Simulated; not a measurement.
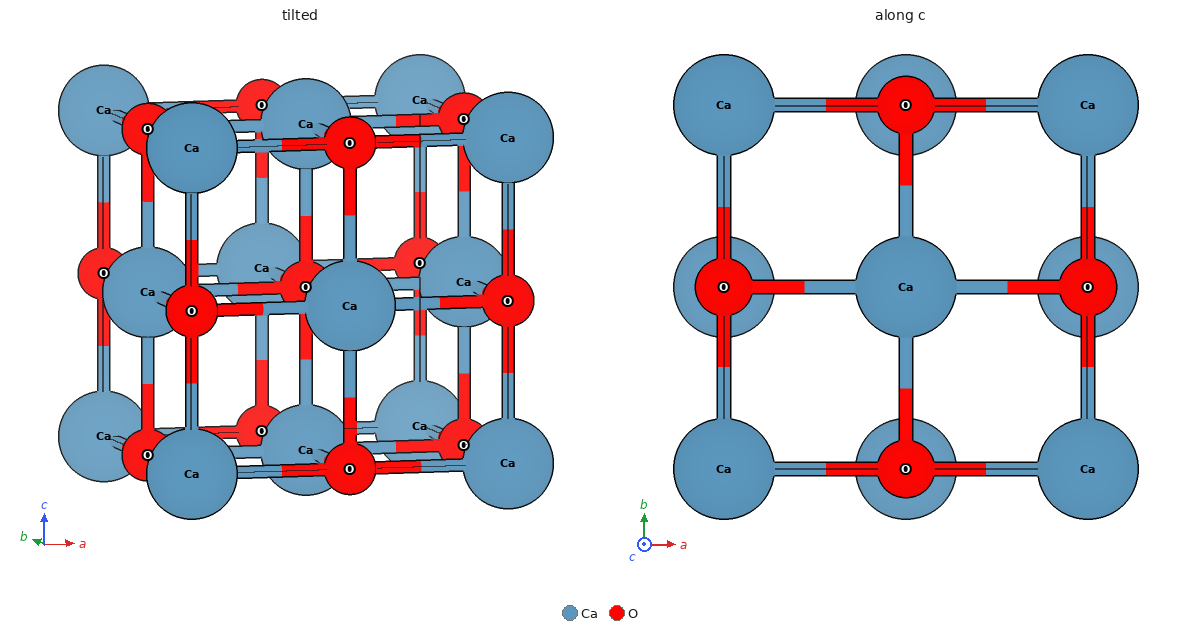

An orthographic ball-and-stick view of the structure, slightly off an axis and along the c axis. One conventional unit cell is framed, with atoms on its boundary repeated. Cell: a = 4.83 Å, b = 4.83 Å, c = 4.83 Å, α = 90.00°, β = 90.00°, γ = 90.00°.

The structure comes from a measured structure from the Crystallography Open Database. Earlier steps of the study may have refined or changed the cell and positions. A calculation with the program used it as input.

Question: Give a description of the structure.

Answer: Chemical formula CaO. It belongs to space group Fm-3m (No. 225) and has a face-centred cubic lattice. Prototype: rock salt (NaCl type). Atoms per cell: 8 (4 Ca, 4 O). Ca is linked to six O in an octahedral arrangement at about 2.4 Å. Around each O lie six Ca in an octahedral arrangement at about 2.4 Å. The bonds build a three-dimensional framework.

The numbers come from an electronic-structure code, DFT PBE, scalar-relativistic, plane waves, PAW, using E_cut = 420 eV, k-points about 0.28 Å⁻¹ apart, Gaussian smearing of 0.02 eV, no spin polarisation.

Question: Metal or not?

Answer: An insulator at this level, with a gap of 3.66 eV, indirect.

Question: How charged are the atoms, by the Bader scheme?

Answer: Ca +1.48 e; O -1.48 e.

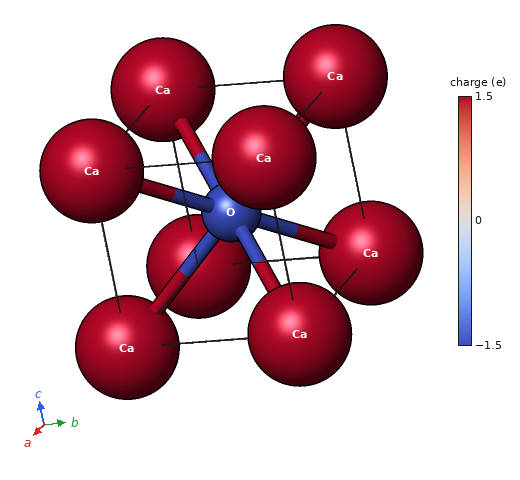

The atoms coloured by those charges. The run's cell of 2 atoms is drawn, so axes and origin can differ from the first picture.

Question: Is this the optimised geometry for these settings?

Answer: Yes. All forces vanish to within 0.01 eV/Å. The pressure is 0.0 GPa, close to zero.

Timing: a run of the PBE single point behind this (2 atoms in its input) took 15 s of wall time on one thread of Arm Neoverse N1. Command: `dft run input.yaml --threads 1 --pin off --max-ram 2560MiB --backend cpu --events-out ev --progress --plain --runs-dir out`. The host was shared with other jobs. The program was a development build.
